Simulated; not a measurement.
System: a (101) slab cut from MoS2 (R3m), ended by S planes, 18 atoms in the cell, repeats removed: −1.

```
S Mo
1.0
     3.14312    0.00000    0.00000
    -1.57156    6.34847    0.00000
     0.00000    0.00000   30.71907
S Mo
12 6
Direct
  0.89899 0.79798 0.24415
  0.67255 0.34510 0.31735
  0.42963 0.85926 0.33185
  0.20319 0.40638 0.40505
  0.96027 0.92054 0.41955
  0.73383 0.46766 0.49275
  0.49091 0.98182 0.50725
  0.26447 0.52894 0.58045
  0.02155 0.04311 0.59495
  0.79511 0.59022 0.66815
  0.55219 0.10439 0.68265
  0.32575 0.65150 0.75585
  0.53064 0.06129 0.26613
  0.06128 0.12257 0.35383
  0.59192 0.18385 0.44153
  0.12256 0.24513 0.52923
  0.65320 0.30641 0.61694
  0.18384 0.36769 0.70464
```

Method: DFT PBEsol, scalar-relativistic, plane waves, PAW, no spin polarisation, 9×4×1 k mesh, 420 eV cutoff.

What does the potential across the slab give for the work function?

The work function is 5.96 eV at the right face and 4.80 eV at the left. The vacuum level is 1.15 eV higher at the right than at the left, so the slab carries a dipole along its normal; the ramp in the vacuum, at or near the edge of the plot, is the dipole correction that keeps each side flat. The outermost atoms are 15.7 Å apart, which leaves 15.0 Å of vacuum in a cell 30.7 Å high.

The atoms aren't at rest in this cell (largest force 3.4 eV/Å), so the relaxed material can differ.

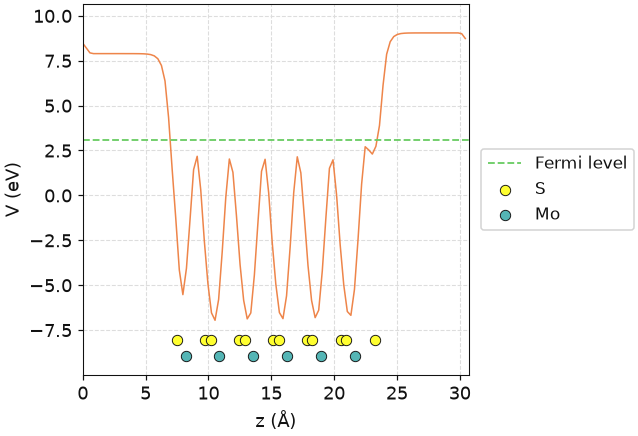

Plane-averaged electrostatic potential energy of an electron across the slab; circles at the bottom mark the heights of the atoms.

Timing: the PBEsol single point behind this (18 atoms in its input) took 25 s on 2 threads of AMD EPYC 9R45 (Zen 5), with a peak memory of 1.5 GiB. The command was `dft run input.yaml --threads 2 --pin off --max-ram 5120MiB --backend cpu --events-out ev --progress --plain --runs-dir out`. The host was shared with other jobs. The program was a development build.
